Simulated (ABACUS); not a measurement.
**Energy of InP along an even scaling of the cell**

System: InP (P6₃mc, 4 atoms in the cell).
Method: Kohn-Sham DFT of a periodic cell, PBE, PseudoDojo NC SR 0.4.1 PBE standard, no spin polarisation (ABACUS 3.10.1).

The 7 runs differ only in the geometry, by an even scaling of the cell at fixed fractional positions. The structure derives from a Materials Project entry.

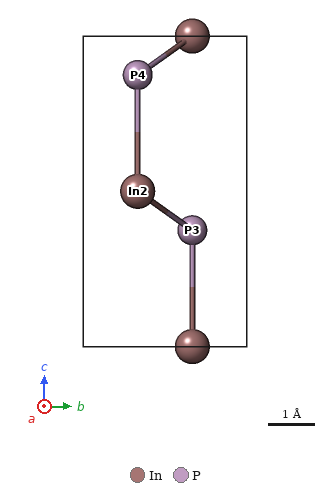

Figure 1. The structure of run 4 (ball-and-stick view of the cell of the calculation, along the a axis; atoms are numbered from 1 in the order of the input).

### Input of run 4
```
INPUT_PARAMETERS
suffix              InP
calculation         scf
basis_type          pw
pseudo_dir          ./
symmetry            1
dft_functional      pbe
ecutwfc             71
pseudo_rcut         10
nspin               1
nbands              22
ks_solver           dav
smearing_method     fd
smearing_sigma      0.00367493
scf_thr             1e-08
scf_nmax            100
mixing_type         broyden
mixing_beta         0.7
cal_force           1
cal_stress          1
kpar                4
```

### File STRU of run 4
```
ATOMIC_SPECIES
In 114.8180 In.upf
P 30.9738 P.upf

LATTICE_CONSTANT
1.8897261246

LATTICE_VECTORS
4.1681106533 0.0000000000 0.0000000000
-2.0840553266 3.6096897115 0.0000000000
0.0000000000 0.0000000000 6.8399900700

ATOMIC_POSITIONS
Direct

In
0.0
2
0.3333333333 0.6666666667 0.0001962500 1 1 1
0.6666666667 0.3333333333 0.5001962500 1 1 1

P
0.0
2
0.3333333333 0.6666666667 0.3748047500 1 1 1
0.6666666667 0.3333333333 0.8748047500 1 1 1
```

### File KPT of run 4
```
K_POINTS
0
Gamma
7 7 4 0 0 0
```

Command:
```bash
OMP_NUM_THREADS=1 mpirun -np 4 abacus > log
```

Lattice vectors (Å) and fractional positions of run 4:
```
   4.168111    0.000000    0.000000
  -2.084055    3.609690    0.000000
   0.000000    0.000000    6.839990
In  0.333333  0.666667  0.000196
In  0.666667  0.333333  0.500196
P   0.333333  0.666667  0.374805
P   0.666667  0.333333  0.874805
```

Run 6 differs from it as follows:
```diff
-4.1681106533 0.0000000000 0.0000000000
--2.0840553266 3.6096897115 0.0000000000
-0.0000000000 0.0000000000 6.8399900700
+4.2229605046 0.0000000000 0.0000000000
+-2.1114802522 3.6571910761 0.0000000000
+0.0000000000 0.0000000000 6.9300002615
```

### Results, with one run withheld

```csv
run,volume per atom (Å³),"free energy per atom, from the lowest run given (meV)",pressure (GPa),gap on the mesh (eV)
1,24.184,43.09,6.61,1.00
2,24.699,24.73,4.83,0.88
3,25.213,11.80,3.24,0.77
4,25.728,3.72,1.81,0.65
5,26.242,0.00,0.53,0.54
6,26.757,?,?,?
7,27.272,3.82,−1.64,0.32
```

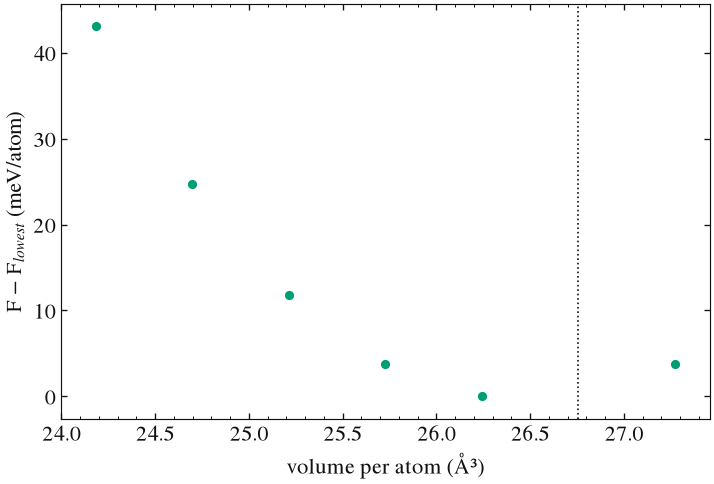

Figure 2. Free energy per atom of the runs given; the dotted line marks run 6.

Fit the runs given and predict run 6.

A cubic polynomial in V^(−2/3) (the Birch–Murnaghan form), fitted to the 6 runs given, misses them by at most 0.01 meV per atom. With x = V^(−2/3) − 0.11536 Å⁻², it reads F = 6.404 + 4900.1 x + 8.9069e+05 x² + 2.4592e+06 x³ (meV per atom). At run 6 it gives 0.16 meV per atom, and the run itself gives 0.17. The slope of the fit gives a pressure −dF/dV of −0.61 GPa there, and the run prints −0.62 GPa. The fit has its minimum at 26.474 Å³ per atom, where V d²F/dV² gives 59.3 GPa. Cell shape and fractional positions are held, so this is the stiffness under even scaling; the relaxed bulk modulus wasn't computed. The gap on the mesh goes, without turning, from 1.00 eV in run 1 to 0.32 eV in run 7; run 6 has 0.43 eV. These are gaps of this functional on this mesh, which can miss the band edges; they aren't the measured gap.

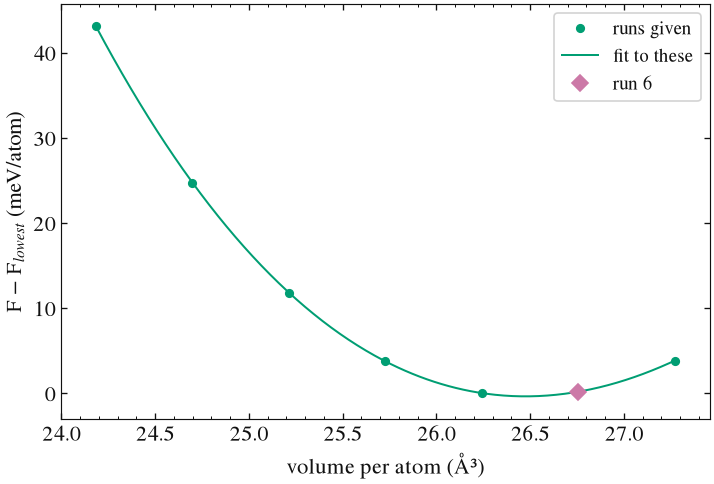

Figure 3. The fit and the withheld run.

### Some lines of the output (run 6)
```
[...]
                             Volume (A^3) = 107.028
 E_Fermi        0.4482710896         6.0990410674
 E_Fermi        0.4929684014         6.7071791926
 E_Fermi        0.4860878672         6.6135647229
 E_Fermi        0.4890803130         6.6542790368
 E_Fermi        0.4894320421         6.6590645567
 E_Fermi        0.4897069604         6.6628050122
 E_Fermi        0.4897370743         6.6632147320
 E_KS(sigma->0) -293.5769605714      -3994.3194652919
 E_Fermi        0.4897380979         6.6632286588
 final etot is -3994.3195253 eV
 EFERMI = 6.6632286588 eV
 TOTAL-PRESSURE: -6.185806 KBAR
 !FINAL_ETOT_IS -3994.3195253165249596 eV
```

Timing: 7 timed runs behind this (PBE equation of state; inputs of 4 atoms) took 17 to 30 s of wall time each (median 18 s), on 4 MPI ranks of Intel Xeon Platinum 8488C (Sapphire Rapids). The hosts were shared with other jobs.
